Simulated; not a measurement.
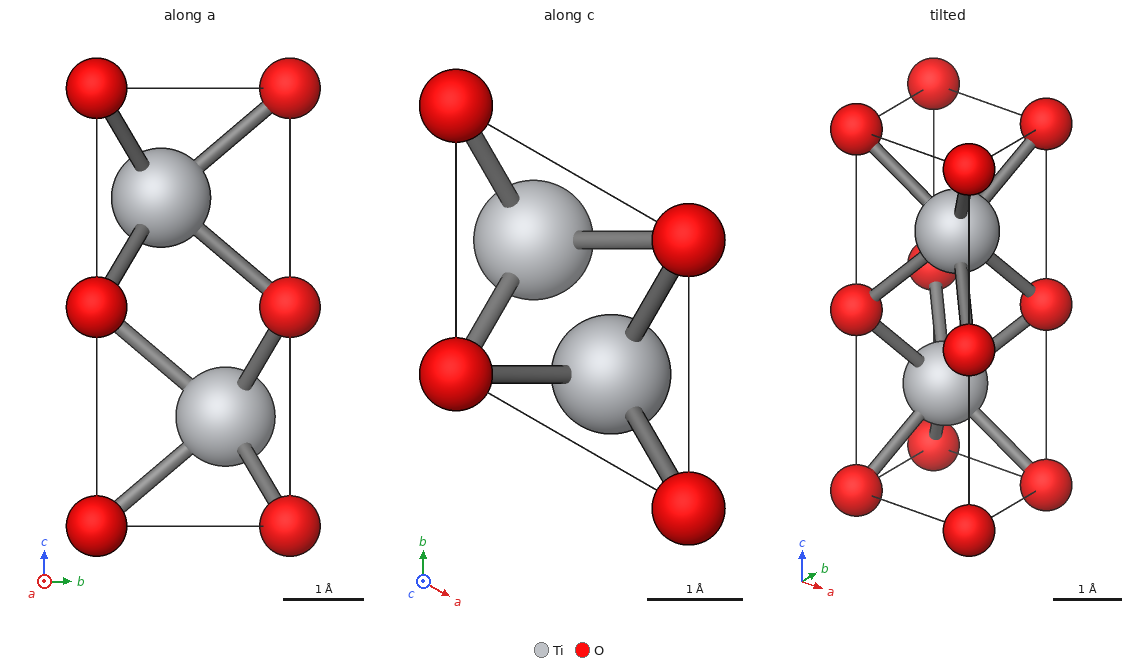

The image is a ball-and-stick drawing of a crystal, viewed along the a axis, along the c axis and slightly off an axis. The parallelepiped is the conventional unit cell. Cell: a = 2.826 Å, b = 2.826 Å, c = 5.541 Å, α = 90.00°, β = 90.00°, γ = 120.00°.

What structure is drawn here?

Formula: TiO. The symmetry is that of P6_3/mmc (No. 194), on a primitive hexagonal lattice. Among the common structure types it is anti-NiAs type. With Z = 2, the cell contains 2 Ti, 2 O. The Ti atoms are each bonded to six Ti and six O (about 2.8 Å to Ti, 2.1 Å to O). The coordination shell of O holds six Ti in a distorted octahedral arrangement at about 2.1 Å. Not all metal-metal contacts are counted. The bonds build a three-dimensional framework.

It goes back to a structure listed in the Materials Project. Earlier steps of the study may have refined or changed the cell and positions. The program was used for an electronic-structure calculation on it.

Run time: a run of the r2SCAN single point behind this (4 atoms in its input) took 4.7 min of wall time on one thread of Intel Xeon at 2.5 GHz (Skylake/Cascade Lake). The host was shared with other jobs. The program was a development build.
